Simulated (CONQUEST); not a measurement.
# A series of single points on LaB6

System: LaB6 (Pm-3m, 7 atoms in the cell).
Method: Kohn-Sham DFT of a periodic cell, PBE, PseudoDojo NC PBE, no spin polarisation (CONQUEST 1.3).

The 7 runs differ only in the geometry, by an even scaling of the cell at fixed fractional positions. The structure derives from an entry of the Crystallography Open Database.

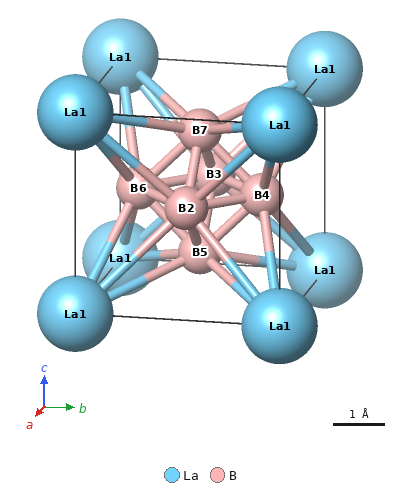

Figure 1. The structure of run 4 (ball-and-stick view of the cell of the calculation, seen slightly off an axis; atoms are numbered from 1 in the order of the input).

### Input of run 4
```
IO.Title LaB6
IO.Coordinates coords.dat
IO.FractionalAtomicCoords T
IO.Iprint 2
IO.Iprint_init 1
General.NumberOfSpecies 2
General.PseudopotentialType hamann
AtomMove.TypeOfRun static
AtomMove.FullStress T
Grid.PointsAlongX 40
Grid.PointsAlongY 40
Grid.PointsAlongZ 40
DM.SolutionMethod diagon
Diag.MPMesh T
Diag.GammaCentred T
Diag.MPMeshX 7
Diag.MPMeshY 7
Diag.MPMeshZ 7
Diag.kT 0.00183747
minE.SCTolerance 1e-6
SC.MaxIters 100
IO.AtomChargeOutput T
%block ChemicalSpeciesLabel
1 138.910 La
2 10.810 B
%endblock
```

Command:
```bash
OMP_NUM_THREADS=1 Conquest
```

Lattice vectors (Å) and fractional positions of run 4:
```
   4.157000    0.000000    0.000000
   0.000000    4.157000    0.000000
   0.000000    0.000000    4.157000
La  0.000000  0.000000  0.000000
B   0.802500  0.500000  0.500000
B   0.197500  0.500000  0.500000
B   0.500000  0.802500  0.500000
B   0.500000  0.500000  0.197500
B   0.500000  0.197500  0.500000
B   0.500000  0.500000  0.802500
```

Run 5 has the same physical settings and fractional positions; its lattice vectors (Å) are:
```
   4.184531    0.000000    0.000000
   0.000000    4.184531    0.000000
   0.000000    0.000000    4.184531
```

### Results, with one run withheld

```csv
run,volume per atom (Å³),"free energy per atom, from the lowest run given (meV)",pressure (GPa)
1,9.647,36.41,16.12
2,9.852,18.76,11.33
3,10.057,6.85,7.27
4,10.262,0.00,3.10
5,10.467,?,?
6,10.673,1.02,−3.69
7,10.878,7.62,−6.62
```

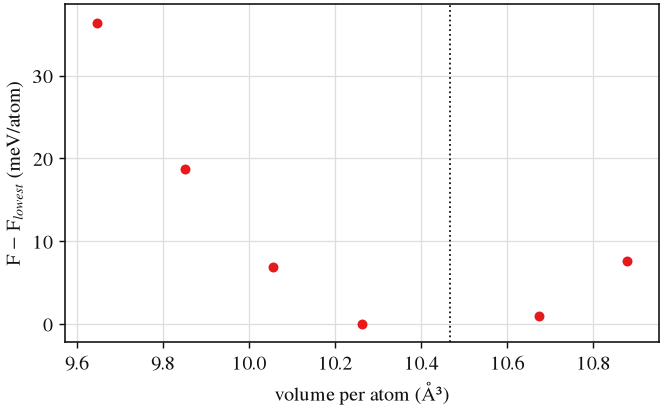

Figure 2. Free energy per atom of the runs given; the dotted line marks run 5.

Fit the runs given and predict run 5.

A cubic polynomial in V^(−2/3) (the Birch–Murnaghan form), fitted to the 6 runs given, misses them by at most 0.12 meV per atom. With x = V^(−2/3) − 0.21244 Å⁻², it reads F = 1.2603 + 1883.4 x + 2.9456e+05 x² − 4.8171e+05 x³ (meV per atom). At run 5 it gives −1.71 meV per atom, and the run itself gives −1.59. The slope of the fit gives a pressure −dF/dV of −0.36 GPa there, and the run prints −0.58 GPa. The two needn't agree exactly: the fit is approximate, and the printed stress is taken on a finite basis. The fit has its minimum at 10.446 Å³ per atom, where V d²F/dV² gives 179 GPa. Cell shape and fractional positions are held, so this is the stiffness under even scaling; the relaxed bulk modulus wasn't computed.

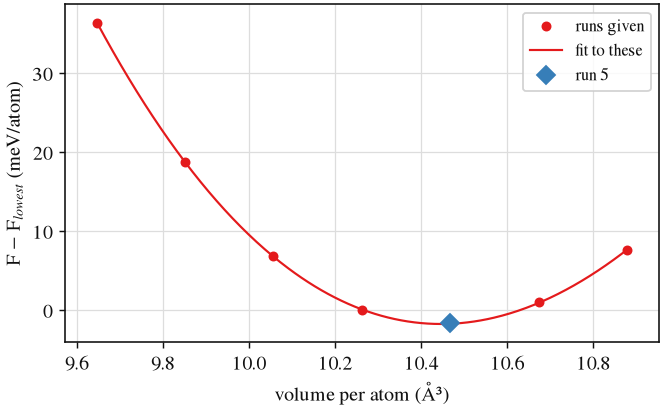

Figure 3. The fit and the withheld run.

### Some lines of the output (run 5)
```
[...]
          DFT Total Energy                 :       -52.792640702821785 Ha
          Free Energy (E-TS)               :       -52.799173039202664 Ha
          DFT Total Energy                 :       -52.797866671251185 Ha
          Free Energy (E-TS)               :       -52.798845332043150 Ha
          DFT Total Energy                 :       -52.798207443441015 Ha
          Free Energy (E-TS)               :       -52.798821696990430 Ha
          DFT Total Energy                 :       -52.798234881799473 Ha
          Free Energy (E-TS)               :       -52.798810959665062 Ha
          DFT Total Energy                 :       -52.798251417963442 Ha
          Free Energy (E-TS)               :       -52.798810377268431 Ha
          DFT Total Energy                 :       -52.798251671464875 Ha
      | Free Energy as E-TS      =       -52.798810377268431 Ha
      |* DFT total energy        =       -52.798251671464875 Ha
    force: Average pressure:     -0.57734437 GPa
```

Notes: Points of doubt noted for this run: small atomic basis. With a small basis of atomic orbitals these values can differ much from converged plane-wave results.

Time and hardware: 7 timed runs behind this (PBE equation of state) took 83 to 91 s of wall time each (median 88 s), on one thread of AMD EPYC 9R14 (Zen 4). The hosts were shared with other jobs, which can slow a run.
